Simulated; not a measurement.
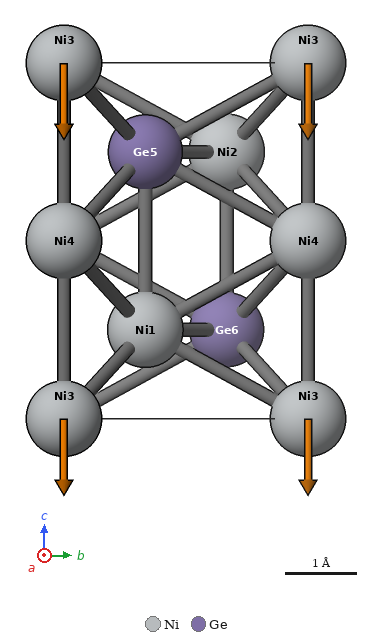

A scan of a crystal of Ni2Ge (P6_3/mmc): Ni3 (one in each cell of 6 atoms) is moved towards the nearest copy of atom 4 (Ni) at 2.507 Å, all else fixed. The picture shows the reference cell. The orange arrows give the direction of positive displacement. A ball-and-stick model of the cell of the calculation, seen along the a axis.

Level of theory: DFT PBEsol, scalar-relativistic, plane waves, PAW. Set-up: plane-wave cutoff 420 eV; k-point mesh 12 × 12 × 10; occupations gaussian; smearing width 0.15 eV; no spin polarisation. Energies (free energies at the smearing named) are counted from the relaxed crystal.

Input file:
```yaml
crystal:
  lattice:
    - [3.9719628427, 0.0, 0.0]
    - [-1.9859814213, 3.4398207247, 0.0]
    - [0.0, 0.0, 5.0140594338]
  atoms:
    - { symbol: Ni, position: [0.6666666667, 0.3333333333, 0.25] }
    - { symbol: Ni, position: [0.3333333333, 0.6666666667, 0.75] }
    - { symbol: Ni, position: [0.0, 0.0, 0.0] }
    - { symbol: Ni, position: [0.0, 0.0, 0.5] }
    - { symbol: Ge, position: [0.6666666667, 0.3333333333, 0.75] }
    - { symbol: Ge, position: [0.3333333333, 0.6666666667, 0.25] }
basis:
  ecutwfc: 420
kpoints:
  mp_grid: { grid: [12, 12, 10] }
hamiltonian:
  xc: pbesol
scf:
  occupations: { method: gaussian, width: 0.15 }
output:
  forces: true
  stress: true
  eigenvalues: true
  write_density: true
  write_potential: true
  elf: true
  volumetric_format: npy
```

Run as
```bash
dft run input.yaml --threads 1 --pin off --max-ram 2560MiB --backend cpu --events-out ev --progress --plain --runs-dir out
```

What energies does the calculation give (the displacement: −0.10, −0.06, 0.00, 0.04, 0.08 Å)?

Answer.
```tsv
displacement (Å)	ΔE (meV/cell)
−0.10	48.9
−0.06	17.5
0.00	0.0
0.04	7.8
0.08	31.2
```

Of the computed points the lowest is at the displacement 0.00 Å, 0.0 meV/cell. The end points stand at 48.9 meV/cell (−0.10 Å) and 31.2 meV/cell (0.08 Å). A fit over the points gives a curvature at zero of about 9.8 eV/Å². The distortion takes the space group from P6_3/mmc to P3m1.

As a plot:

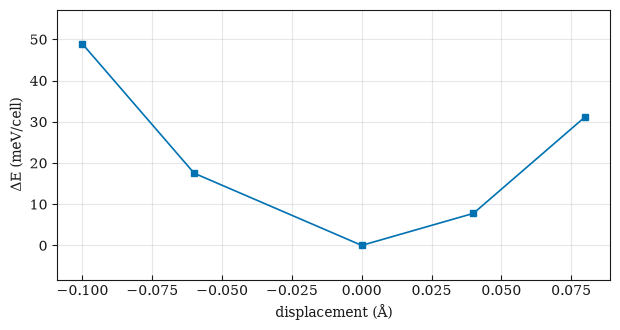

Cost: 5 of the runs behind this (PBEsol single point; inputs of 6 atoms) took 27 to 50 s of wall time each (median 48 s), on one thread of Intel Xeon Platinum 8375C (Ice Lake). The hosts were shared, and the program was a development build.
